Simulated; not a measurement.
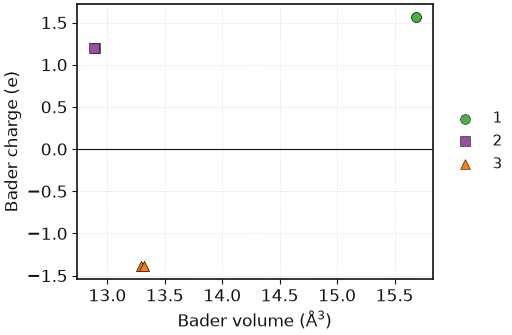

Bader charges of the atoms (positive: electrons lost), against the volumes of their basins.

Calculation on SrFeO₂, space group P4/mmm, 8 atoms in the cell, a database entry, rescaled.

Level of theory: DFT with r2SCAN, PAW plane waves, spin-polarised, 4×5×4 k mesh, 500 eV cutoff, cold smearing of 0.28 eV.

**Which number is which element?**

1 is Sr; 2 is Fe; 3 is O. The Bader charges are Sr +1.57 e, Fe +1.20 e and O −1.39 e.

Timing: the run behind this (8 atoms in its input) needed 67 s (wall time) on one thread (processor not recorded). The program was a development build.
